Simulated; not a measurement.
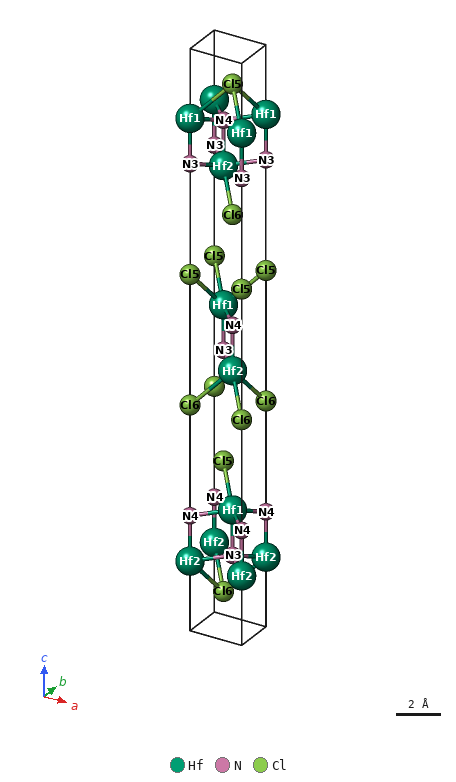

*The structure (ball-and-stick view of the cell 3 times as large as that of the calculation, set on its symmetry axes, seen slightly off an axis; atoms are numbered from 1 in the order of the input).*

Band-structure calculation, with input and output: HfNCl (part 1 of 2)

HfNCl (R-3m, 6 atoms in the cell), computed with DFT, r2SCAN+rVV10, plane waves, PAW, no spin polarisation.

The structure derives from a Materials Project entry. The geometry comes from this level: r2scan-rvv10. Figures and captions count atoms from 1; the log counts them from 0 in places.

### The input
```yaml
crystal:
  lattice:
    - [1.7827454895, 1.0292685883, 9.2240298515]
    - [-1.7827454895, 1.0292685883, 9.2240298515]
    - [0.0, -2.0585371766, 9.2240298515]
  atoms:
    - { symbol: Hf, position: [0.8803823268, 0.8803823268, 0.8803823268] }
    - { symbol: Hf, position: [0.1196176732, 0.1196176732, 0.1196176732] }
    - { symbol: "N", position: [0.8024456037, 0.8024456037, 0.8024456037] }
    - { symbol: "N", position: [0.1975543963, 0.1975543963, 0.1975543963] }
    - { symbol: Cl, position: [0.6121751889, 0.6121751889, 0.6121751889] }
    - { symbol: Cl, position: [0.3878248111, 0.3878248111, 0.3878248111] }
kpoints:
  mp_grid: { grid: [10, 10, 10] }
  band_path:
    path:
      - [0.0, 0.0, 0.0]
      - [0.5, 0.5, 0.5]
      - [0.825032441, 0.174967559, 0.5]
      - [0.5, -0.174967559, 0.174967559]
      - [0.5, 0.0, 0.0]
      - [0.3374837795, -0.3374837795, 0.0]
      - [0.6625162205, 0.0, 0.3374837795]
      - [0.5, 0.0, 0.5]
    npoints: 1
hamiltonian:
  xc: r2scan
  dispersion: rvv10
scf:
  occupations: { method: fermi_dirac, width: 0.03 }
  n_extra_bands: 5
output:
  forces: true
  stress: true
  eigenvalues: true
  write_density: true
  write_potential: true
  elf: true
  volumetric_format: npy
```

Hardware: 2 threads of Arm Neoverse N1, 24 GiB of memory available, shared host.

Command:
```bash
dft run input.yaml --threads 2 --pin off --max-ram 2211MiB --backend cpu --events-out ev --progress --plain --runs-dir out
```

### The program's output
```
basis.fft_grid_basis auto: the FFT boxes are laid along the combinations [[1, -1, 0], [0, 1, 0], [0, -1, 1]] of the cell's own vectors, 3.565, 9.451 and 3.565 Å long. The dense box has 30×80×30 points. Along the cell's own vectors, as sized, it would have 80×80×80, 7.11 times as many. Of the 12 symmetry operations that the crystal satisfies within crystal.symmetry.tolerance (time reversal apart; of a slab, those that keep its plane) the dense box along the cell's own vectors carries 12, and the one as laid loses 8 of those. basis.fft_grid_basis: typed keeps the cell's own vectors: state it where this run's energies or levels are differenced outside the engine with another run's, or held beside a run that keeps those vectors. Those combinations have planes normal to reciprocal vector 3, as the cell's own vectors have. Each planar average written beside output.write_density, output.write_potential has a row for each plane of the box: 30. The volumetric files lie along those combinations, not along the cell's own vectors: a cube or XSF file states them, and fields.json those of NumPy files.
scf.n_extra_bands = 5 over 38 filled bands (N_el = 76.0): the run solves 43 bands
Engine: dft, aarch64-unknown-linux-gnu
Pseudopotentials: kind: paw
Pseudopotential: Hf, paw, valence charge 26, recommended cutoff 500 eV (meta_gga), Hf.paw
Pseudopotential: N, paw, valence charge 5, recommended cutoff 500 eV (meta_gga), N.paw
Pseudopotential: Cl, paw, valence charge 7, recommended cutoff 500 eV (meta_gga), Cl.paw
Functional definition: r2SCAN+rVV10
  parameter k0 = 0.174
  parameter k1 = 0.065
  parameter a1 = 4.9479
  exchange = r2scan_x(k0 = k0, k1 = k1, a1 = a1)
  correlation = r2scan_c + rvv10(11.95, 0.0093)
Crystal: 6 atoms, lattice volume = 101.552 Å³
Basis set: ecut = 500 eV, 2631 PW (Γ), FFT grids on a1−a2, a2, −a2+a3, exchange–correlation on 120×320×120 points (64 copies of the dense FFT grid, shifted against one another)
Bands: 43, of which v1, the nominal top of the filled ones, is band 38 counted from 1 (37 counted from 0)
Symmetry: 12 space group operations
Space group: R-3m (ITA 166), of the structure as read, at distance tolerance 4.7e-5 Å
k-points: 116 of 1000
Non-local potential: Hf, projectors of the file, l = 0: 3, l = 1: 2, l = 2: 2, l = 3: 3
Non-local potential: N, projectors of the file, l = 0: 2, l = 1: 2, l = 2: 1
Non-local potential: Cl, projectors of the file, l = 0: 2, l = 1: 2, l = 2: 2
PAW form: soft (Blöchl's): semilocal exchange-correlation on the pseudo side does not see the compensation charge
rVV10 density: all electrons in the spheres
PAW frozen core: Hf, regenerated for the run's functional (the file was generated under x = pbe(κ = 0.804, μ = 0.2195149727645171), c = pbe(β = 0.06672455060314922))
PAW frozen core: N, regenerated for the run's functional (the file was generated under x = pbe(κ = 0.804, μ = 0.2195149727645171), c = pbe(β = 0.06672455060314922))
PAW frozen core: Cl, regenerated for the run's functional (the file was generated under x = pbe(κ = 0.804, μ = 0.2195149727645171), c = pbe(β = 0.06672455060314922))
PAW one-centre angular grid: Hf, 974 points (default); XC on 160 Gauss nodes
PAW one-centre angular grid: N, 302 points (default); XC on 160 Gauss nodes
PAW one-centre angular grid: Cl, 302 points (default); XC on 160 Gauss nodes
Initial density: superposition of atomic densities (neutral atoms: chi_scale 0, normalization atom), corrected by the library's trained network
Initial wavefunctions: pseudopotential atomic-orbital guess
Functional: x = r2scan, c = r2scan + rvv10(b = 11.95, C = 0.0093); τ floored in thin density (d = 2e-4 eV/Å³)
SCF iter   1: F=—  HF=-34408.243271 eV  |F-HF|=—  |Δ(HF+E_count)|=         —  Δρ=8.12e-3  dr2=5.77e-2  dr2_τ=3.52e-1  ethr=1.77e-3  ⟨swp⟩=6.9  Hψ=18526  notcnv=0
preconditioner: auto → Resta (q_TF=auto, 2.600 Å⁻¹)  ε∞=4.4  [insulator: Δε(μ)=2.550 eV  Ē_g=17.056 eV  σ=0.030 eV  W_gap=1.00  n_scr=36 (ndim 8)  ℏωp=31.3 eV  f_vac=0.119  D(μ)=0.00/eV (n_scr^D=0)  ε∞_Penn≈4.4]
SCF iter   2: F=—  HF=-34408.321984 eV  |F-HF|=—  |Δ(HF+E_count)|=   7.87e-2  Δρ=4.27e-3  dr2=1.40e-2  dr2_τ=1.92e-3  ethr=7.60e-5  ⟨swp⟩=2.9  Hψ=11029  notcnv=0  defer=116
SCF iter   3: F=—  HF=-34408.319599 eV  |F-HF|=—  |Δ(HF+E_count)|=   2.39e-3  Δρ=2.73e-3  dr2=3.75e-3  dr2_τ=4.71e-4  ethr=1.84e-5  ⟨swp⟩=2.0  Hψ=8479  notcnv=0  defer=116
SCF iter   4: F=—  HF=-34408.319907 eV  |F-HF|=—  |Δ(HF+E_count)|=   3.09e-4  Δρ=1.15e-3  dr2=1.17e-3  dr2_τ=1.10e-4  ethr=4.93e-6  ⟨swp⟩=2.2  Hψ=9066  notcnv=0  defer=116
SCF iter   5: F=—  HF=-34408.319899 eV  |F-HF|=—  |Δ(HF+E_count)|=   8.65e-6  Δρ=2.09e-4  dr2=3.30e-5  dr2_τ=5.94e-6  ethr=1.54e-6  ⟨swp⟩=2.0  Hψ=8120  notcnv=0  defer=116
SCF iter   6: F=—  HF=-34408.319913 eV  |F-HF|=—  |Δ(HF+E_count)|=   1.41e-5  Δρ=5.78e-5  dr2=4.57e-6  dr2_τ=3.45e-7  ethr=4.34e-8  ⟨swp⟩=2.0  Hψ=9219  notcnv=0  defer=116
SCF iter   7: F=—  HF=-34408.319914 eV  |F-HF|=—  |Δ(HF+E_count)|=   1.02e-6  Δρ=1.30e-5  dr2=2.89e-7  dr2_τ=1.52e-8  ethr=6.01e-9  ⟨swp⟩=2.0  Hψ=8104  notcnv=0  defer=116
SCF iter   8: F=-34408.319914 eV  HF=-34408.319914 eV  |F-HF|=5.37e-9  |Δ(HF+E_count)|=   3.33e-8  Δρ=3.33e-6  dr2=1.32e-8  dr2_τ=9.94e-10  ethr=1.32e-10  ⟨swp⟩=14.8  Hψ=39831  notcnv=0
SCF 1 converged in 8 iterations: F = -34408.319914 eV  dr2 = 1.32e-8
  greatest PAW one-centre occupation: 0.998 electrons in one spin orbital (limit 2), on the Hf atom at site 1 (counted from 0), in its partial waves of l = 3
NSCF: frozen V_eff on 8 k-points
SCF converged after 8 iterations
Free energy (F): -34408.319914 eV
Harris-Foulkes:  -34408.319914 eV  (|F-HF|=5.37e-9)
Internal energy: -34408.319914 eV  (E = F + TS)
E sigma→0 (E₀):  -34408.319914 eV
Fermi energy:    11.901366 eV
--- Per-component energies (eV) ---
  E_band       = -311.945169
  E_kinetic    = 1431.395486
  E_local      = -19707.283323  (includes V_loc(G=0)·N_el)
  E_nonlocal   = -2348.276404
  E_hartree    = 9234.940183
  E_xc         = -889.201714
  E_vxc        = -1025.637365  (∫ρ·V_xc dr)
  E_paw        = -15493.959732  (= ΣΔE_a)
  E_vpaw       = 2815.790143  (= ΣTr[D̂ρ^β])
  E_aug_tail   = 0.000077  (compensation charges beyond the density's cutoff)
  E_vtau       = 52.181528  (kinetic-family band-sum trace: ∫τ·v_τ [+ j·A + Jᵃ·Aᵃ] dr)
  E_ewald      = -6636.245589
  E_core_change = 0.311101  (= ΣΔE_core)
  E_smearing   = -0.000000  (= −TS)
  E_closure    = 0.000000  (closes the sum)
  Σ components = -34408.319914   (vs F -34408.319914, Δ=0.00e0)
--- Forces (eV/Å), atoms counted from 1 ---
  atom   1  Hf    -0.00000000    -0.00000000    -0.00251050
  atom   2  Hf     0.00000000     0.00000000     0.00251050
  atom   3  N     -0.00000000    -0.00000000    -0.00456560
  atom   4  N      0.00000000     0.00000000     0.00456560
  atom   5  Cl    -0.00000000    -0.00000000     0.00127220
  atom   6  Cl     0.00000000     0.00000000    -0.00127220
  max |Σ_I F_I| component: 1.73e-18 eV/Å
--- Stress (GPa, compression-positive) ---
       -0.023577       0.000000      -0.000000
        0.000000      -0.023577      -0.000000
       -0.000000      -0.000000       0.005444
  P = ⅓ Tr σ = -0.0139 GPa (-0.139 kbar)
--- Band table (eV; the first three rows and the last of 116) ---
  k-point 0: bands = ["-52.1336", "-52.1125", "-20.4382", "-20.1045", "-20.1045", "-20.0847", "-20.0399", "-20.0399", "-5.4632", "-5.0140", "-3.8490", "-3.2378", "-0.5373", "-0.5373", "-0.5362", "-0.5279", "-0.5279", "-0.5058", "-0.5029", "-0.5029", "-0.4937", "-0.4937", "-0.4686", "-0.4669", "-0.4289", "-0.2793", "6.0382", "6.4033", "6.4033", "7.0436", "7.0436", "7.2916", "7.7494", "9.0446", "9.0446", "9.0867", "9.0867", "10.6662", "14.3822", "14.3822", "14.8411", "15.5422", "15.5422"]
  k-point 1: bands = ["-52.1322", "-52.1120", "-20.4326", "-20.1536", "-20.1129", "-20.0711", "-20.0653", "-20.0449", "-5.3682", "-4.9566", "-3.8103", "-3.1998", "-0.5394", "-0.5369", "-0.5365", "-0.5263", "-0.5235", "-0.5052", "-0.5045", "-0.5035", "-0.4957", "-0.4941", "-0.4722", "-0.4700", "-0.4274", "-0.2835", "6.0216", "6.1941", "6.4906", "6.8331", "7.1980", "7.4447", "8.0258", "8.6657", "8.8579", "8.9126", "9.1176", "10.5504", "14.4582", "14.4778", "14.9015", "15.6227", "15.8881"]
  k-point 2: bands = ["-52.1282", "-52.1107", "-20.4228", "-20.2449", "-20.1343", "-20.1290", "-20.0685", "-20.0584", "-5.1274", "-4.8133", "-3.6948", "-3.0944", "-0.5423", "-0.5358", "-0.5348", "-0.5224", "-0.5160", "-0.5077", "-0.5053", "-0.5042", "-0.5002", "-0.4956", "-0.4810", "-0.4770", "-0.4259", "-0.3010", "5.8986", "5.9850", "6.6605", "6.7288", "7.2537", "7.5933", "7.9584", "8.4411", "8.5528", "8.7386", "9.0843", "10.2294", "14.6387", "14.6446", "15.2256", "15.8168", "16.5292"]
  k-point 115: bands = ["-52.1336", "-52.1125", "-20.4381", "-20.1045", "-20.1045", "-20.0848", "-20.0399", "-20.0399", "-5.3381", "-5.1913", "-3.7647", "-3.2646", "-0.5373", "-0.5373", "-0.5365", "-0.5279", "-0.5279", "-0.5054", "-0.5029", "-0.5029", "-0.4937", "-0.4937", "-0.4686", "-0.4669", "-0.4258", "-0.2856", "6.4011", "6.4094", "6.4094", "6.4230", "7.0324", "7.0324", "8.4935", "9.0126", "9.0126", "9.1291", "9.1291", "10.3571", "14.3831", "14.3831", "14.8161", "15.5005", "15.5005"]
```

### File bands.tsv
```
# k_distance	band_0	band_1	band_2	band_3	band_4	band_5	band_6	band_7	band_8	band_9	band_10	band_11	band_12	band_13	band_14	band_15	band_16	band_17	band_18	band_19	band_20	band_21	band_22	band_23	band_24	band_25	band_26	band_27	band_28	band_29	band_30	band_31	band_32	band_33	band_34	band_35	band_36	band_37	band_38	band_39	band_40	band_41	band_42
# fermi_ev = 11.901366
# lock_threshold_ev = 1e-6
# [0, 0, 0] at k_distance = 0.000000
# [0.5, 0.5, 0.5] at k_distance = 0.340588
# [0.825032441, 0.174967559, 0.5] at k_distance = 1.486146
# [0.5, -0.174967559, 0.174967559] at k_distance = 1.718791
# [0.5, 0, 0] at k_distance = 2.335454
# [0.3374837795, -0.3374837795, 0] at k_distance = 2.941047
# [0.6625162205, 0, 0.3374837795] at k_distance = 3.169514
# [0.5, 0, 0.5] at k_distance = 3.742294
# levels_relative_to = fermi_ev
# free_energy_ev = -34408.319914
```

Timing: the r2SCAN+rVV10 single point behind this (6 atoms in its input) needed 94 s of wall time on 2 threads of Arm Neoverse N1. The machine was shared with other jobs. The program was a development build.
